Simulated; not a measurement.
# Run report: Ga₁₂AsP₁₂H₃, single-point calculation (part 2 of 2)

Continued. System: Ga₁₂AsP₁₂H₃ (slab, 28 atoms in the cell). Method: DFT PBE+D3(BJ), scalar-relativistic, plane waves, PAW, no spin polarisation; cutoff 420 eV, 3×3×1 k-mesh, Gaussian smearing of 0.05 eV. The structure derives from an entry of the Crystallography Open Database. It belongs to a series of runs on one base structure; here: the whole at its places in the relaxed adsorbed structure.

### Output, continued
```
  k-point 0: bands = ["-37.1654", "-37.1629", "-37.0887", "-37.0871", "-37.0489", "-15.6525", "-15.6058", "-15.5997", "-15.5909", "-15.5309", "-15.5288", "-15.5117", "-15.5088", "-15.5057", "-15.4977", "-15.4727", "-15.4668", "-15.4643", "-15.4610", "-15.4024", "-14.8748", "-14.8699", "-14.8640", "-14.8253", "-14.7842", "-14.7781", "-14.7694", "-14.7574", "-14.7559", "-14.7394", "-14.7310", "-14.7278", "-14.7241", "-14.7144", "-14.6946", "-14.6837", "-14.6685", "-14.6626", "-14.6518", "-14.6414", "-14.4313", "-14.4268", "-14.3861", "-14.3813", "-14.3512", "-13.9848", "-13.9641", "-13.9623", "-13.9619", "-13.9138", "-13.9101", "-13.9057", "-13.8774", "-13.8752", "-13.8592", "-13.8550", "-13.8535", "-13.8217", "-13.8205", "-13.8162", "-13.8043", "-13.8015", "-13.7810", "-13.7776", "-13.7756", "-13.5164", "-12.5488", "-11.6387", "-10.7444", "-10.7348", "-10.7228", "-10.3217", "-10.1630", "-10.1481", "-10.0965", "-8.7724", "-8.7492", "-8.7418", "-7.4535", "-7.3086", "-6.7491", "-6.6896", "-6.6200", "-6.6064", "-6.3047", "-6.2680", "-5.8780", "-5.7052", "-5.7036", "-5.6668", "-4.4540", "-3.5454", "-3.2189", "-3.0924", "-3.0551", "-2.9514", "-2.8111", "-2.7708", "-2.5604", "-2.4434", "-2.2915", "-2.1537", "-2.0569", "-2.0484", "-1.4777", "-1.3656", "-1.3516", "-0.9134", "-0.9125", "-0.9075", "-0.7487", "-0.7456", "-0.3027", "-0.2154", "-0.1697", "-0.0110", "0.4423", "0.4424", "0.6407", "0.7128", "0.9865", "1.0694", "1.0911", "1.2942", "1.8126", "1.8799", "1.9446", "2.0696", "2.2396", "2.3843", "2.5551", "2.6475", "2.8303", "2.9709", "2.9831", "3.1976", "3.3687", "3.5323", "3.6426", "3.7914", "3.8460", "4.0998", "4.2606", "4.2869", "4.2989"]
  k-point 1: bands = ["-37.1654", "-37.1629", "-37.0887", "-37.0871", "-37.0489", "-15.6443", "-15.6096", "-15.6027", "-15.5749", "-15.5350", "-15.5289", "-15.5165", "-15.5092", "-15.5003", "-15.4988", "-15.4773", "-15.4697", "-15.4658", "-15.4561", "-15.4102", "-14.8689", "-14.8643", "-14.8576", "-14.8183", "-14.7876", "-14.7755", "-14.7728", "-14.7601", "-14.7533", "-14.7436", "-14.7371", "-14.7262", "-14.7238", "-14.7162", "-14.6903", "-14.6834", "-14.6713", "-14.6683", "-14.6554", "-14.6460", "-14.4316", "-14.4269", "-14.3860", "-14.3813", "-14.3512", "-13.9757", "-13.9606", "-13.9565", "-13.9549", "-13.9156", "-13.9082", "-13.9068", "-13.8876", "-13.8720", "-13.8632", "-13.8575", "-13.8566", "-13.8183", "-13.8174", "-13.8099", "-13.8044", "-13.8014", "-13.7892", "-13.7846", "-13.7815", "-13.5105", "-12.2624", "-11.4584", "-11.3393", "-10.8220", "-10.7923", "-10.6160", "-10.1488", "-10.1166", "-10.0318", "-9.2800", "-8.7676", "-8.7456", "-7.0348", "-6.9412", "-6.4689", "-6.4251", "-6.3783", "-6.2735", "-6.2111", "-5.8237", "-5.5577", "-5.3646", "-5.3527", "-4.5570", "-4.4677", "-3.9507", "-3.8155", "-3.7113", "-3.4562", "-3.2459", "-3.1415", "-3.0419", "-2.8667", "-2.7629", "-2.6391", "-2.5675", "-2.2324", "-2.2279", "-2.1516", "-1.9133", "-1.7679", "-1.7495", "-1.6948", "-1.3769", "-1.1461", "-0.9981", "-0.6395", "-0.1643", "-0.0274", "-0.0166", "0.0197", "0.0453", "0.9701", "1.2603", "1.4311", "1.5924", "1.8652", "2.0244", "2.2271", "2.3669", "2.5916", "2.7390", "2.8433", "3.0030", "3.1343", "3.2274", "3.3699", "3.5231", "3.6470", "3.8276", "3.9206", "3.9795", "4.0442", "4.0994", "4.2407", "4.3196", "4.3663", "4.4088", "4.5817"]
  k-point 2: bands = ["-37.1654", "-37.1629", "-37.0887", "-37.0871", "-37.0489", "-15.6419", "-15.6168", "-15.5972", "-15.5760", "-15.5333", "-15.5292", "-15.5171", "-15.5088", "-15.4996", "-15.4981", "-15.4798", "-15.4714", "-15.4637", "-15.4567", "-15.4100", "-14.8667", "-14.8638", "-14.8593", "-14.8193", "-14.7916", "-14.7806", "-14.7669", "-14.7561", "-14.7542", "-14.7402", "-14.7344", "-14.7292", "-14.7250", "-14.7174", "-14.6936", "-14.6861", "-14.6668", "-14.6628", "-14.6570", "-14.6491", "-14.4312", "-14.4271", "-14.3861", "-14.3812", "-14.3511", "-13.9749", "-13.9631", "-13.9554", "-13.9543", "-13.9134", "-13.9119", "-13.9052", "-13.8890", "-13.8694", "-13.8626", "-13.8590", "-13.8569", "-13.8173", "-13.8157", "-13.8127", "-13.8080", "-13.7976", "-13.7875", "-13.7843", "-13.7834", "-13.5110", "-12.2606", "-11.4514", "-11.3453", "-10.8124", "-10.8066", "-10.6149", "-10.1425", "-10.1241", "-10.0312", "-9.2803", "-8.7628", "-8.7502", "-7.1897", "-6.7977", "-6.4498", "-6.4179", "-6.3791", "-6.2676", "-6.1788", "-5.7722", "-5.6593", "-5.3631", "-5.3442", "-4.5541", "-4.4539", "-3.9711", "-3.8714", "-3.7265", "-3.3451", "-3.2183", "-3.1778", "-3.0154", "-2.9301", "-2.7583", "-2.6286", "-2.5849", "-2.2383", "-2.2287", "-2.1182", "-1.9076", "-1.7891", "-1.7833", "-1.6634", "-1.3695", "-1.1481", "-0.9743", "-0.6392", "-0.1470", "-0.0544", "-0.0059", "0.0204", "0.0402", "0.9785", "1.1758", "1.4604", "1.6096", "1.8498", "2.0088", "2.2665", "2.3903", "2.6475", "2.7193", "2.7500", "2.8601", "3.1519", "3.2126", "3.3663", "3.4452", "3.6113", "3.7480", "3.9025", "3.9898", "4.0553", "4.1024", "4.1944", "4.2634", "4.3533", "4.4137", "4.5483"]
  k-point 4: bands = ["-37.1654", "-37.1629", "-37.0887", "-37.0871", "-37.0489", "-15.6428", "-15.6142", "-15.5993", "-15.5762", "-15.5316", "-15.5297", "-15.5160", "-15.5104", "-15.4998", "-15.4988", "-15.4787", "-15.4705", "-15.4644", "-15.4568", "-15.4103", "-14.8672", "-14.8634", "-14.8594", "-14.8191", "-14.7910", "-14.7805", "-14.7665", "-14.7579", "-14.7526", "-14.7414", "-14.7357", "-14.7284", "-14.7240", "-14.7176", "-14.6932", "-14.6855", "-14.6667", "-14.6645", "-14.6569", "-14.6484", "-14.4311", "-14.4271", "-14.3861", "-14.3812", "-14.3511", "-13.9749", "-13.9631", "-13.9552", "-13.9544", "-13.9134", "-13.9119", "-13.9052", "-13.8890", "-13.8695", "-13.8626", "-13.8590", "-13.8569", "-13.8174", "-13.8157", "-13.8127", "-13.8080", "-13.7977", "-13.7875", "-13.7844", "-13.7834", "-13.5110", "-12.2601", "-11.4554", "-11.3434", "-10.8175", "-10.7997", "-10.6151", "-10.1403", "-10.1256", "-10.0314", "-9.2803", "-8.7619", "-8.7511", "-7.1925", "-6.7982", "-6.4407", "-6.4154", "-6.3703", "-6.2887", "-6.1714", "-5.7734", "-5.6628", "-5.3632", "-5.3435", "-4.5647", "-4.4529", "-3.9654", "-3.8672", "-3.7240", "-3.3441", "-3.2194", "-3.1762", "-3.0123", "-2.9265", "-2.7620", "-2.6273", "-2.5823", "-2.2404", "-2.2287", "-2.1257", "-1.9140", "-1.7879", "-1.7807", "-1.6603", "-1.3711", "-1.1485", "-0.9783", "-0.6392", "-0.1471", "-0.0553", "-0.0064", "0.0206", "0.0416", "0.9834", "1.1616", "1.4573", "1.5826", "1.8841", "2.0170", "2.2417", "2.4193", "2.5714", "2.7032", "2.7484", "2.8988", "3.1648", "3.2120", "3.3554", "3.4875", "3.6047", "3.7776", "3.9219", "4.0177", "4.0638", "4.1004", "4.1806", "4.2749", "4.3838", "4.4475", "4.5183"]
```

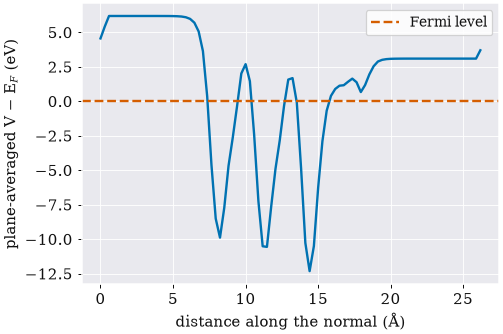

Figure 1. Plane average of the electrostatic potential energy of an electron across the cell, from the Fermi level. The vacuum level lies 3.10 eV above the Fermi level on the upper side and 6.19 eV on the lower.

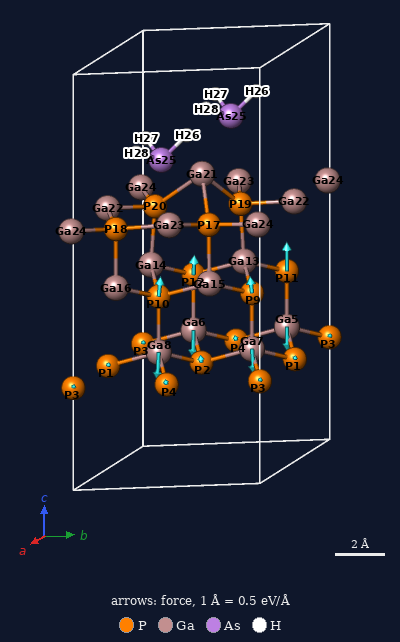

Figure 2. Forces on the atoms as teal arrows (ball-and-stick view of the cell of the calculation, with the vacuum cut short, seen slightly off an axis; atoms are numbered from 1 in the order of the input); the smallest are left out. The largest act on P11 (0.63 eV/Å); Ga8 (0.61 eV/Å); Ga6 (0.60 eV/Å); Ga7 (0.55 eV/Å), among others. The geometry is not a stationary point of this energy.

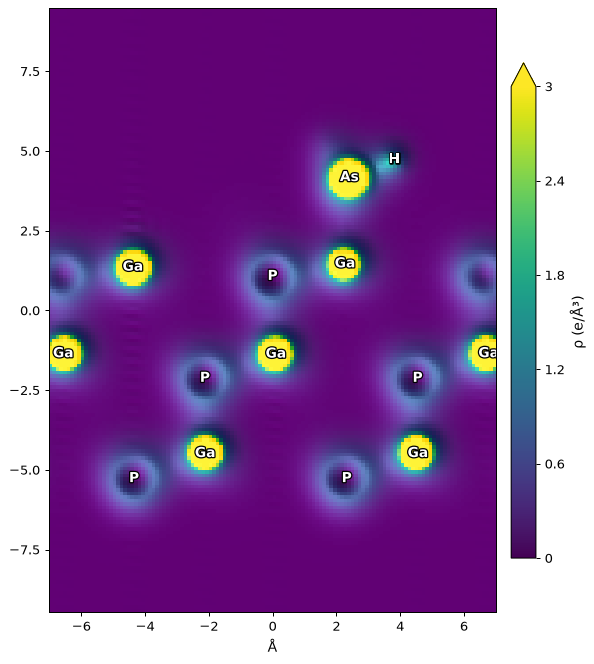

Figure 3. Valence pseudo-density on the (110) plane of the calculation cell, a cut from vacuum to vacuum. The section cuts through P, Ga, As and H sites. As–H (1.52 Å): the density is about 1.4 e/Å³ at the midpoint, with its minimum of 1 e/Å³ about 1.0 Å from As. Ga–P (2.31 Å): ρ at the midpoint is about 0.59 e/Å³. Ga–P (2.36 Å): ρ at the midpoint is about 0.54 e/Å³. Ga–P (2.44 Å): ρ at the midpoint is about 0.47 e/Å³. The density dies away to nearly zero in the vacuum. The plotted fields are those of the smooth pseudo-waves, so they aren't physical inside the PAW spheres.

Cost: the PBE+D3(BJ) single point behind this (28 atoms in its input) took 27 s of wall time on 4 threads of Intel Xeon Platinum 8488C (Sapphire Rapids), with a peak memory of 3.7 GiB. Launch command: `dft run input.yaml --threads 4 --pin off --max-ram 12288MiB --backend cpu --events-out ev --progress --plain --runs-dir out`. The host was shared, so the time is rough. The program was a development build.
